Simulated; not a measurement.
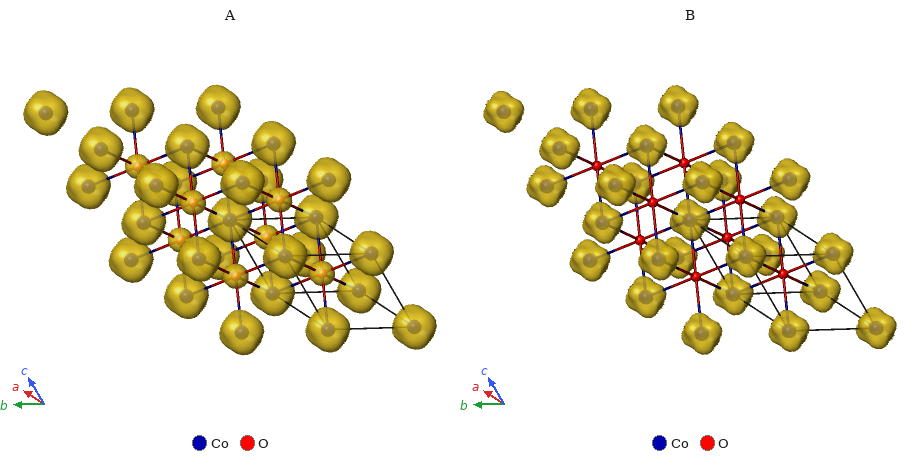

*CoO. Spin density of two self-consistent states of the same cell, at +0.3 (yellow) and −0.3 e/Å³ (cyan).*

Space group R-3m; a cell that goes back to a database of computed crystals (as listed there, or changed since), not necessarily the ambient phase; computed pressure about −9 GPa in this cell; spin-polarised.

These are results of an electronic-structure code, Kohn-Sham DFT of a periodic cell, PBEsol, built-in PAW, not measurements.

```yaml
crystal:
  lattice:
    - [1.50547, 0.86918, 2.43993]
    - [-1.50547, 0.86918, 2.43993]
    - [0.00000, -1.73837, 2.43993]
  atoms:
    - { symbol: Co, position: [0.00000, 0.00000, 0.00000] }
    - { symbol: O, position: [0.50000, 0.50000, 0.50000] }
```

Which magnetic state is the more stable, and how do they differ?

Answer. State A: parallel main moments, as they must be, since the calculation's own cell holds one magnetic site; Co: +2.5 μB in one cell of 2 atoms, with smaller moments on O (up to +0.36 μB). State B: parallel main moments, as they must be, since the calculation's own cell holds one magnetic site; Co: +1.4 μB in one cell of 2 atoms. State A lies lower by 118 meV per atom.

Time and hardware: of two timed runs behind this (PBEsol single point; inputs of 2 atoms), the shorter needed 2.6 s of wall time and the longer 2.7 s, on 2 threads of Intel Xeon Platinum 8488C (Sapphire Rapids). The hosts were shared, so the times are rough. The program was a development build.
